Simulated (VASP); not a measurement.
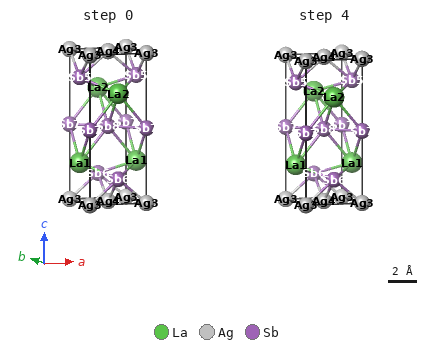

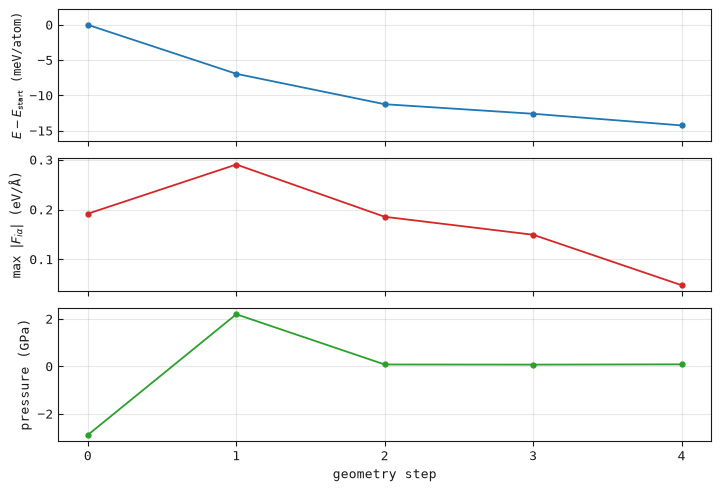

First and last geometry of a relaxation of solid LaAgSb2 (set up in P4/nmm), with the history of the run. The picture is a ball-and-stick view of the cell of the calculation, seen slightly off an axis.

The run lets cell and atoms move.

Theory: Kohn-Sham DFT of a periodic cell, PBEsol, VASP PAW PBE potentials, recommended (VASP 6.6.1).

The input:
```
SYSTEM = LaAgSb2
  PREC = Accurate
  ENCUT = 600
  EDIFF = 1E-7
  ISMEAR = 0
  SIGMA = 0.1
  LREAL = .False.
  LASPH = .True.
  NELM = 80
  ALGO = Fast
  ISIF = 3
  LWAVE = .False.
  LCHARG = .False.
  GGA = PS
  IBRION = 2
  NSW = 80
  EDIFFG = -0.004
```

Command:
```bash
cat potpaw_PBE.64/La/POTCAR potpaw_PBE.64/Ag/POTCAR potpaw_PBE.64/Sb/POTCAR > POTCAR
mpirun -np 1 vasp_std > vasp.out
```

Did the run converge, and what did it change?

The run was cut off at its time limit before it had confirmed the relaxation, so the last structure need not be the relaxed one. The energy falls by 14.2 meV per atom in 4 geometry steps. The largest force component goes from 0.19 to 0.048 eV/Å. The pressure goes from −2.89 to 0.09 GPa. The largest moves relative to the cell, 0.040 Å, are those of La1 and La2. La1 goes along −c. By element the largest moves are La 0.040 Å, Sb 0.033 Å. Ag stays in place. Cell: a = b 4.403 → 4.377 Å (−0.6 %), c 11.067 → 10.648 Å (−3.8 %). Volume −4.9 %. Near-neighbour distances that change, for instance: La1–Sb7 3.425 → 3.371 Å, La1–Sb6 3.291 → 3.239 Å, Ag3–Sb5 2.872 → 2.839 Å, Sb7–Sb8 3.114 → 3.095 Å. The space group stays P4/nmm (No. 129).

Cost: the PBEsol cell relaxation behind this (8 atoms in its input) was stopped at its time limit after 98 min of wall time on one MPI rank of Intel Xeon 6975P-C (Granite Rapids). The host was shared, so the time is rough.
